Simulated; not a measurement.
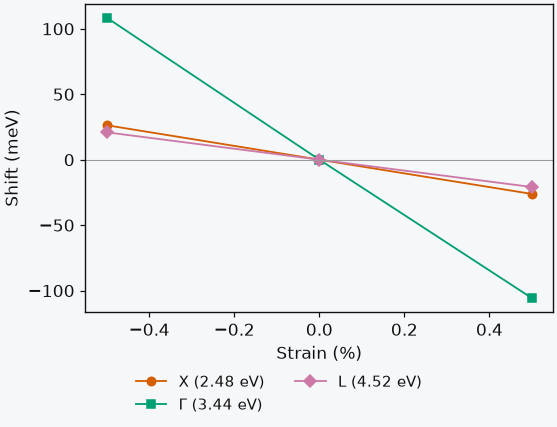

Shifts of the lowest conduction level at the points named, against the centre of the valence top at Γ (unstrained energies in the legend).

System: rocksalt MgSe, space group Fm-3m (No. 225), 2 atoms in the primitive cell, in a cell relaxed beforehand; cubic a = 5.472 Å. Here all lengths are changed by ±0.5 %, and the atoms are carried along without relaxing. Computed with an electronic-structure code: r2SCAN, built-in PAW set, no spin polarisation, no spin-orbit coupling, 8×8×8 k mesh, 500 eV cutoff.

How fast does each conduction level move?

For each 1 % of strain: −53 meV at X, −214 meV at Γ and −42 meV at L. Over dlnV = 3 % that gives deformation potentials of −1.8 eV at X, −7.1 eV at Γ and −1.4 eV at L, against the valence top.

Spin-orbit coupling is left out, which matters for Se. The PAW data sets were made with another functional. LDA, GGA and most meta-GGA functionals understate gaps.

Timing: 3 timed runs behind this (inputs of 2 atoms) needed 2.9 to 3 s of wall time each, on one thread of Intel Xeon Platinum 8488C (Sapphire Rapids). The hosts were shared, and the program was a development build.
